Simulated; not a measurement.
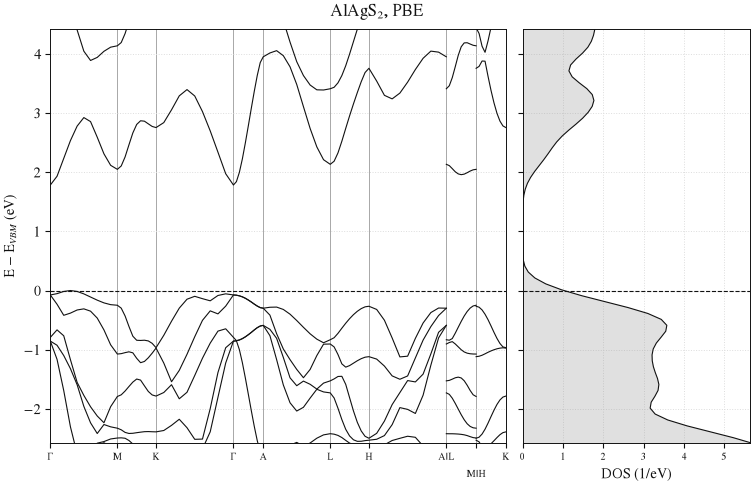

Band structure and density of states of AlAgS2, space group P3m1 (No. 156), 4 atoms in the cell, relaxed with r2SCAN (a = 3.517 Å, c = 6.853 Å (hexagonal axes)). PBE, built-in PAW set, no spin polarisation, no spin-orbit coupling, 12×12×4 k mesh, 420 eV cutoff. Energies are counted from the top of the valence band. The DOS curve is built from the levels of the k mesh with Gaussians 0.55 eV wide, which also blur the band edges; ripples of that width can come from the mesh.

A semiconductor. The gap along this path is 1.78 eV and indirect, from the valence-band top between Γ and M to the conduction-band bottom at Γ; the smallest direct gap is 1.86 eV, at Γ. At Γ the top valence band lies only 0.07 eV lower. The top valence band spans 1.1 eV and the lowest conduction band 2.3 eV. The direct gaps are 4.25 eV at A, 4.02 eV at H and 3.72 eV at K.

LDA, GGA and most meta-GGA functionals understate gaps. The usual form of AlAgS2 is chalcopyrite.

The PBE band structure behind this (4 atoms in its input) took 5.7 s of wall time on 2 threads (processor not recorded). Launch command: `dft run input.yaml --threads 2 --pin off --max-ram 2211MiB --backend cpu --events-out ev --progress --plain --runs-dir out`. The program was a development build.
